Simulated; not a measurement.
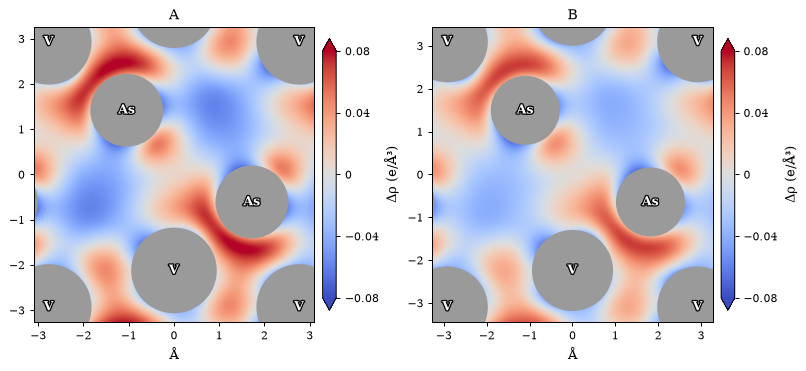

VAs: deformation density on the (010) plane of the conventional cell at two volumes, with the same fractional coordinates and one colour scale. Grey discs cover the cores.

Space group Pnma; computed without spin polarisation. The cell comes from a database of computed structures, not from a measurement.

The calculation used DFT r2SCAN, scalar-relativistic, plane waves, PAW.

**How do the two volumes compare, and how does the bonding charge respond?**

B is the larger cell: A has 85 % of the volume of B.
The pressure is 0 GPa in B and 36 GPa in A.
Bader charges in B: V +1.04 and As −1.04 e; in A: V +0.97 and As −0.97 e.
The rearranged charge is 0.21 e an atom in B and 0.21 e in A.
The scaled cell isn't relaxed: forces reach 0.9 eV/Å.

Run times: 3.7 min (base cell) and 3.5 min (scaled cell), on 2 threads of Arm Neoverse N1 (shared host).
